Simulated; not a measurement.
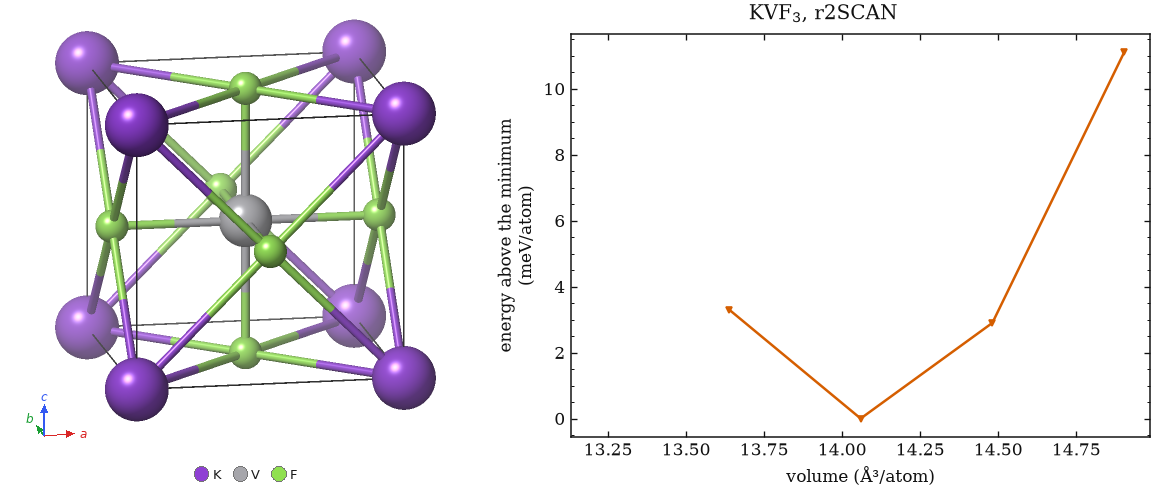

The plot gives the computed energy above the minimum against volume for KVF₃, space group Pm-3m (No. 221). The conventional cell is drawn beside the plot.

The given structure:
```
CELL_PARAMETERS angstrom
4.12711 0.00000 0.00000
0.00000 4.12711 0.00000
0.00000 0.00000 4.12711
ATOMIC_POSITIONS crystal
K 0.00000 0.00000 0.00000
V 0.50000 0.50000 0.50000
F 0.50000 0.50000 0.00000
F 0.00000 0.50000 0.50000
F 0.50000 0.00000 0.50000
```

Computed with an electronic-structure code: third-order Birch-Murnaghan fit to density functional energies at scaled volumes of the given relaxed cell, shape and atoms relaxed at each volume (as far as symmetry leaves them free); energies count from the fitted minimum; plane waves with PAW datasets, Γ-centred k mesh. Level: r2SCAN, collinear spin. The state reached is ferromagnetic.

```tsv
setting	value
wave cutoff	500 eV
k mesh	8×8×8
occupations	Gaussian
smearing width	0.02 eV
```

The point at volume 13.216 Å³/atom is left out of the plot. What does the calculation give there?

| volume (Å³/atom) | energy above the minimum (meV/atom) |
| --- | --- |
| 13.216 | 14.0 |

Keep in mind: another magnetic order may lie lower; state may not be the lowest.

Wall-clock times with 5 atoms in the input, where recorded: r2SCAN single point (4 runs), 30 to 33 s each; r2SCAN cell relaxation, 87 s. They ran on one thread (processor not recorded). The times give a sense of scale, and aren't a controlled comparison. The program was a development build.
